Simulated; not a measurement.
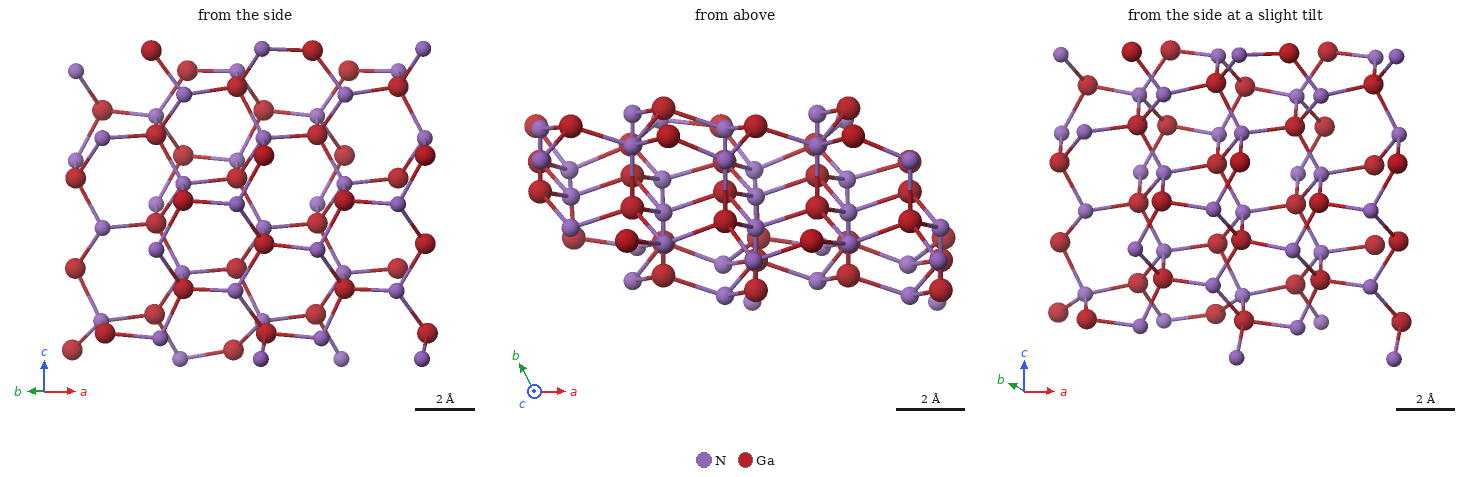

A ball-and-stick picture of a periodic slab, seen from the side, from above and from the side at a slight tilt. The surface normal points up in side views; the vacuum is left out. 2×1 cells are drawn in the plane, with atoms at the edges repeated.

The cell holds 15 Ga, 15 N. The slab was cut from bulk GaN (P6_3mc).

Give the thickness from the bottom atom to the top atom.

Answer. About 11 Å from the lowest to the highest atom.

On which plane does the slab lie?

Answer. (1 1 1).

It derives from a structure as deposited in the Crystallography Open Database, from which, or from its relaxed cell, a slab was cut. The atoms were relaxed in a fixed cell with DFT PBEsol, scalar-relativistic, plane waves, PAW.

The PBEsol relaxation behind this (30 atoms in its input) took 27 min of wall time on 4 threads of Arm Neoverse V1, with a peak memory of 3.3 GiB. The host was shared, so the time is rough. The program was a development build.
